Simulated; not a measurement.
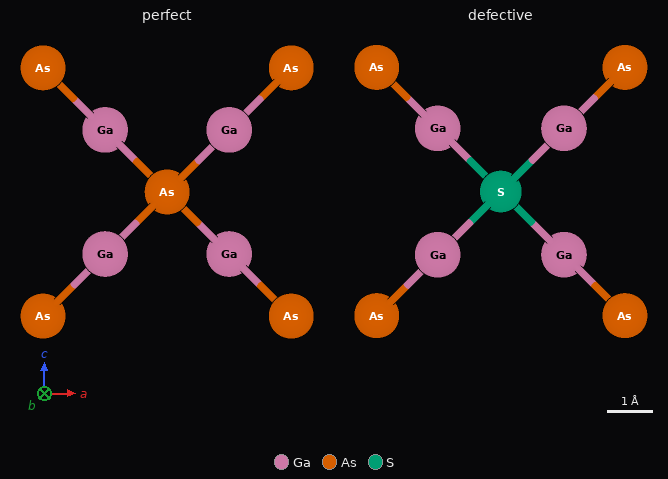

Left: perfect GaAs. Right: the same region with one point defect, after relaxing the atoms in a supercell of 16 sites. Style: ball-and-stick. Shown: the atoms within 4.6 Å of one point, in a slice 5.0 Å thick across the line of sight, along the b axis.

The calculation used DFT LDA, scalar-relativistic, plane waves, PAW. (plane-wave cutoff 420 eV; k-point mesh 3 × 3 × 3; occupations gaussian; smearing width 0.02 eV; no spin polarisation) The cell is small and the k-mesh coarse, so the numbers are rough. A uniform background neutralises the charged cell. The axes drawn are those of the host's conventional cell.

**What kind of defect was made?**

An arsenic atom is replaced by sulfur.

The charge state of the cell is +1.

**What does the relaxation do around it?**

In the host the As atom has 4 Ga at 2.43 Å; the S atom ends with 4 Ga at 2.47 Å. Of the host's atoms, a gallium atom moves furthest from its site, by 0.04 Å.

Wall time of the runs with 16 atoms in the input, where recorded: LDA single point, 12 s; LDA relaxation, 86 s. They ran on 4 threads of Intel Xeon at 2.1 GHz (Emerald Rapids). This isn't a like-for-like benchmark. The machines were shared, and the program was a development build.
